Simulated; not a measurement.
System: LuHf₇O₁₆ (cell charge −1, with a compensating background) (cell with a defect).

```yaml
crystal:
  lattice:
    - [4.21728, 0.00000, 5.19497]
    - [-5.09568, 5.17706, 0.00192]
    - [-5.09568, -5.17706, 0.00192]
  atoms:
    - { symbol: Lu, position: [0.70813, 0.94618, 0.48312] }
    - { symbol: Hf, position: [0.70902, 0.44454, 0.98724] }
    - { symbol: Hf, position: [0.79523, 0.01403, 0.05603] }
    - { symbol: Hf, position: [0.79026, 0.51585, 0.55678] }
    - { symbol: Hf, position: [0.29191, 0.55655, 0.01324] }
    - { symbol: Hf, position: [0.29392, 0.05793, 0.51389] }
    - { symbol: Hf, position: [0.20800, 0.48745, 0.44340] }
    - { symbol: Hf, position: [0.20720, 0.98704, 0.94158] }
    - { symbol: O, position: [0.99259, 0.14365, 0.39168] }
    - { symbol: O, position: [0.98111, 0.63776, 0.89780] }
    - { symbol: O, position: [0.50924, 0.58978, 0.35589] }
    - { symbol: O, position: [0.52326, 0.10811, 0.86304] }
    - { symbol: O, position: [0.01717, 0.36316, 0.10066] }
    - { symbol: O, position: [0.02808, 0.86036, 0.60764] }
    - { symbol: O, position: [0.47551, 0.89289, 0.12466] }
    - { symbol: O, position: [0.48284, 0.40544, 0.64606] }
    - { symbol: O, position: [0.32304, 0.79816, 0.45830] }
    - { symbol: O, position: [0.33677, 0.30274, 0.95966] }
    - { symbol: O, position: [0.16026, 0.53437, 0.69720] }
    - { symbol: O, position: [0.16733, 0.03706, 0.19773] }
    - { symbol: O, position: [0.66623, 0.69733, 0.04533] }
    - { symbol: O, position: [0.65907, 0.20662, 0.54518] }
    - { symbol: O, position: [0.84139, 0.95788, 0.81185] }
    - { symbol: O, position: [0.83244, 0.45515, 0.30206] }
```

The calculation used an electronic-structure code, DFT PBEsol, scalar-relativistic, plane waves, PAW.

> Predict the valence pseudo-density and electron localisation function between the atoms.

Hf–O (2.20 Å): ρ at the midpoint is about 0.57 e/Å³; the ELF peaks at about 0.85 in the valence shell of O, 0.6 Å from its nucleus, and drops to about 0.15 between the two atoms: no shared electron pair shows on this line.

> Does the calculation give a band gap?

It is gapped, with a Kohn–Sham gap of 4.4 eV at the computed k-points, an upper bound to the gap of this method.

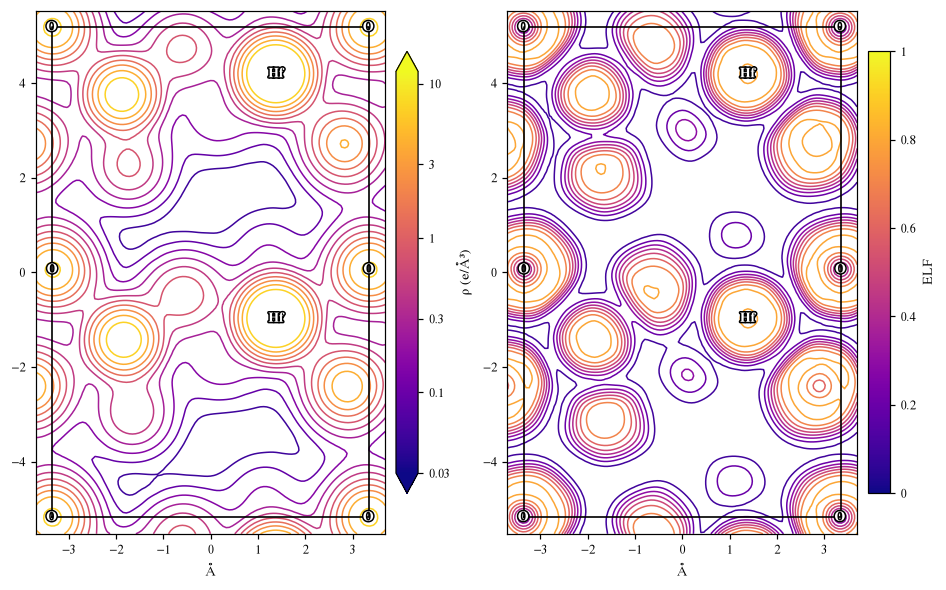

Computed valence pseudo-density and electron localisation function on the (011) plane of the calculation cell, in this order. Atoms just off the plane (Hf, 0.5 Å away and O, 0.3 Å away) can leave unmarked features too.

The density is the valence pseudo-density of a PAW calculation; it isn't the true density close to the nuclei.

Run time: the PBEsol relaxation behind this (24 atoms in its input) took 30 s on 8 threads of Arm Neoverse V2, with a peak memory of 1.3 GiB. The command was `dft run input.yaml --threads 8 --pin off --max-ram 16384MiB --backend cpu --events-out ev --progress --plain --runs-dir out`. The host was shared, and the program was a development build.
